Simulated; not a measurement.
A series of calculations on Ga₂Pt

### Relaxation

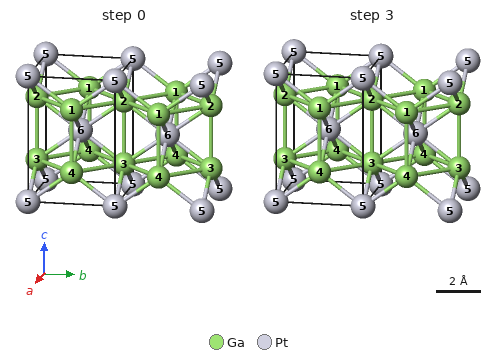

The structure of crystalline Ga$_{2}$Pt (set up in I4/mmm) before (left) and after (right) a relaxation, at one scale.

Style: ball-and-stick. Shown: the cell of the calculation, repeated 1 × 2 × 1 with one cell outlined, slightly off an axis.

Case: biaxial strain in the a-b plane of -2.0 %; c and atoms relaxed.

The calculation used DFT PBEsol, scalar-relativistic, plane waves, PAW. Set-up: plane-wave cutoff 420 eV; k-point mesh 8 × 8 × 6; occupations gaussian; smearing width 0.1 eV; no spin polarisation; cell relaxed at fixed a, b, gamma; force threshold 0.008 eV/Å; at most 40 steps.

Question: Describe what moved and what it gained.

Answer: Over 2 accepted moves (3 points after the start) the energy falls by 3.5 meV per atom. All forces vanish by symmetry, so only the cell relaxes. The pressure goes from 4.11 to 1.16 GPa. At 1 point the geometry stayed and the basis and grid were re-selected for the new cell (energy shift of 0.1 meV per atom at most each time). No atom moves by more than 0.005 Å relative to the cell. The volume changes by +2.0 %, with a = b unchanged at 4.102 Å, c 5.990 → 6.109 Å (+2.0 %). Among the contacts that change: Ga1–Ga4 2.995 → 3.054 Å, Ga1–Pt5 2.540 → 2.557 Å. The space group stays I4/mmm (No. 139).

### Relaxation

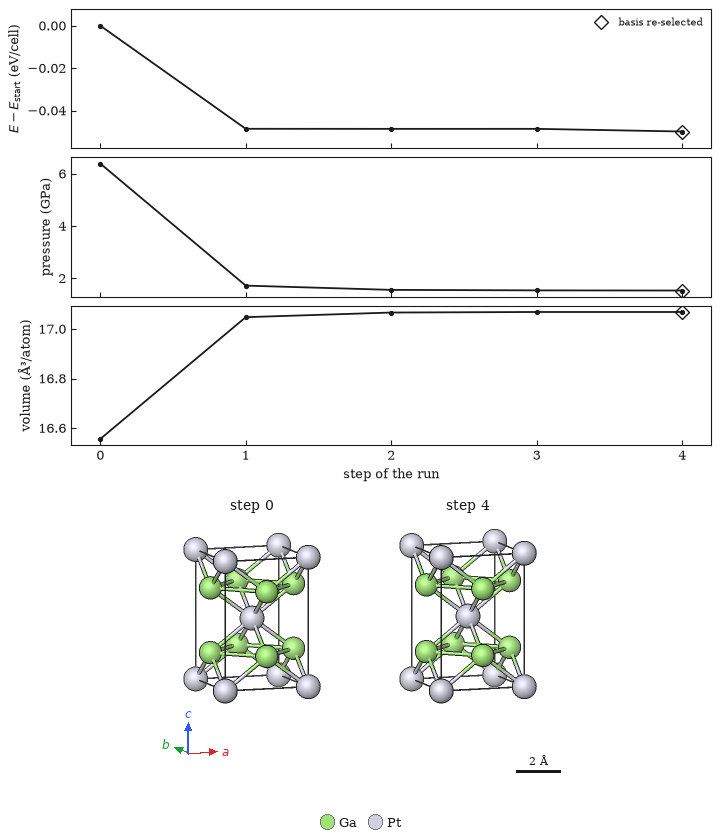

First and last geometry of a relaxation of a crystal of Ga$_{2}$Pt (set up in I4/mmm), with the history of the run. Style: ball-and-stick. Shown: the cell of the calculation, slightly off an axis.

Case: biaxial strain in the a-b plane of -3.0 %; c and atoms relaxed.

These are results of an electronic-structure code, DFT PBEsol, scalar-relativistic, plane waves, PAW, not measurements.

The input:
```yaml
crystal:
  lattice:
    - [2.870928579, 2.870928579, 0.0]
    - [-2.870928579, 2.870928579, 0.0]
    - [0.0, 0.0, 6.0259902957]
  atoms:
    - { symbol: Ga, position: [0.0, 0.5, 0.75] }
    - { symbol: Ga, position: [0.5, 0.0, 0.75] }
    - { symbol: Ga, position: [0.5, 0.0, 0.25] }
    - { symbol: Ga, position: [0.0, 0.5, 0.25] }
    - { symbol: Pt, position: [0.0, 0.0, 0.0] }
    - { symbol: Pt, position: [0.5, 0.5, 0.5] }
basis:
  ecutwfc: 420
kpoints:
  mp_grid: { grid: [8, 8, 6] }
hamiltonian:
  xc: pbesol
scf:
  occupations: { method: gaussian, width: 0.1 }
output:
  forces: true
  stress: true
  eigenvalues: true
relax:
  adjacent_minimum: "off"
  f_tol: 0.008
  max_steps: 40
  cell: { stress_tol: 0.015, fix: [a, b, gamma] }
```

Run as
```bash
dft run input.yaml --threads 1 --pin off --max-ram 2560MiB --backend cpu --events-out ev --progress --plain --runs-dir out
```

Question: Read the history and describe the run.

Answer: It converged. The atoms keep their places relative to the cell (all moves are under 0.005 Å). The drawn cell changes as follows: a = b unchanged at 4.060 Å, c 6.026 → 6.213 Å (+3.1 %); the volume changes by +3.1 %. Some distances before and after: Ga1–Pt5 2.528 → 2.556 Å. The space group stays I4/mmm (No. 139). Over 3 accepted moves (4 points after the start) the energy falls by 49.9 meV per cell of the calculation. All forces vanish by symmetry, so only the cell relaxes. Pressure: 6.39 GPa at the start and 1.53 GPa at the end. The SCF was repeated once at an unchanged geometry on a basis and grid sized afresh for the cell, which shifted the energy by 1.3 meV per cell of the calculation at most. The run took 110 s on 1 thread of Arm Neoverse V1 (shared host), peak memory 0.53 GiB.

```tsv
step	E − E(0), meV/atom	pressure, GPa	volume, Å³/atom	note
0	0.00	6.39	16.556	
1	-8.10	1.72	17.048	
2	-8.10	1.56	17.066	
3	-8.10	1.54	17.069	
4	-8.31	1.53	17.069	same geometry, new basis
```

### Series

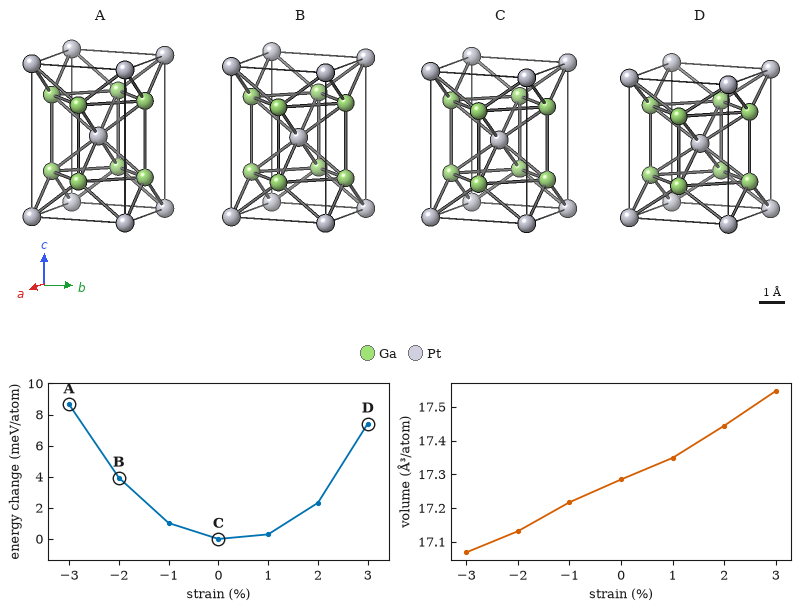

Members of a series of calculations on a crystal of Ga2Pt (set up in Fm-3m), marked on the first curve. The picture is a ball-and-stick view of the cell of the calculation, seen slightly off an axis.

Theory: DFT PBEsol, scalar-relativistic, plane waves, PAW. (plane-wave cutoff 420 eV; k-point mesh 8 × 8 × 6; occupations gaussian; smearing width 0.1 eV; no spin polarisation)

**Describe the series.**

Biaxial strain in the a–b plane, c and atoms relaxed. A (strain −3.0 %): energy change 8.7 meV/atom, volume 17.07 Å³ per atom. B (strain −2.0 %): energy change 3.9 meV/atom, volume 17.13 Å³ per atom. C (strain 0.0 %): energy change 0.0 meV/atom, volume 17.28 Å³ per atom. D (strain 3.0 %): energy change 7.4 meV/atom, volume 17.55 Å³ per atom. The rest compares A with D. The drawn cell changes as follows: a = b 4.060 → 4.311 Å (+6.2 %), c 6.213 → 5.664 Å (−8.8 %); the volume changes by +2.8 %. Near-neighbour distances before and after: Ga–Ga 3.106 → 2.832 Å, Ga–Ga 2.871 → 3.049 Å, Ga–Pt 2.556 → 2.579 Å.
